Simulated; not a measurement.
System: Hf₂Au, space group I4/mmm (No. 139).

Input of the run:
```
crystal:
  lattice:
    - [-1.6035646107, 1.6035646107, 5.7848083535]
    - [1.6035646107, -1.6035646107, 5.7848083535]
    - [1.6035646107, 1.6035646107, -5.7848083535]
  atoms:
    - { symbol: Hf, position: [0.3379825589, 0.3379825589, 0.0] }
    - { symbol: Hf, position: [0.6620174411, 0.6620174411, 0.0] }
    - { symbol: Au, position: [0.0, 0.0, 0.0] }
basis:
  ecutwfc: 420
  ecutrho_ratio: 4
kpoints:
  mp_grid: { grid: [14, 14, 14] }
hamiltonian:
  xc: pbesol
scf:
  occupations: { method: methfessel_paxton, width: 0.2 }
output: {}
phonons:
  supercell: [2, 2, 2]
  qpath:
    path:
      - [[0.0, 0.0, 0.0], [0.0, 0.0, 0.5], [0.25, 0.25, 0.25], [0.0, 0.5, 0.0], [0.0, 0.0, 0.0], [0.5, 0.5, -0.5], [0.26921034, 0.73078966, -0.26921034]]
      - [[-0.26921034, 0.26921034, 0.26921034], [0.0, 0.0, 0.0]]
      - [[0.0, 0.0, 0.5], [-0.03842067, 0.03842067, 0.5]]
      - [[0.5, 0.5, -0.03842067], [0.5, 0.5, -0.5]]
    npoints: 6
  electrical_resistivity: { mesh: [28, 28, 28], temperatures: [50, 100, 200, 300, 500] }
  superconductivity: { mesh: [28, 28, 28], eliashberg_equations: false }
```

Command:
```bash
dft run input.yaml --threads 8 --pin off --max-ram 15360MiB --backend cpu --events-out ev --progress --plain --runs-dir out
```

Computed with an electronic-structure code: plane-wave density functional theory, PAW datasets, Methfessel-Paxton smearing 0.2 eV: Eliashberg function alpha2F from a displaced supercell, averaged over each step of the axis. Level: PBEsol, no spin polarisation.

- PAW set: soft_2
- wave cutoff: 420 eV
- k mesh: 14×14×14
- supercell: (2, 2, 2)
- fine mesh: 28×28×28

Predict the Eliashberg function α²F against phonon energy.

The strongest peak lies near 5.9 meV, with others near 8.3 and 19.7 meV; the spectrum ends near 20.7 meV.

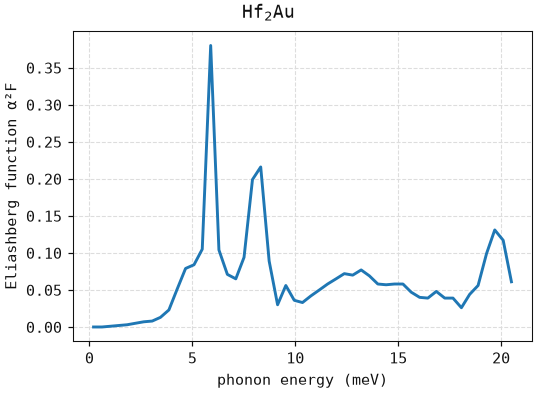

Note: no spin-orbit coupling, which matters for these elements; not converged in the fine mesh; small supercell, couplings not converged in it.

Run time: the PBEsol phonon run behind this took 34 min of wall time on 8 threads of Arm Neoverse V1, with a peak memory of 13 GiB. The host was shared with other jobs. The program was a development build.
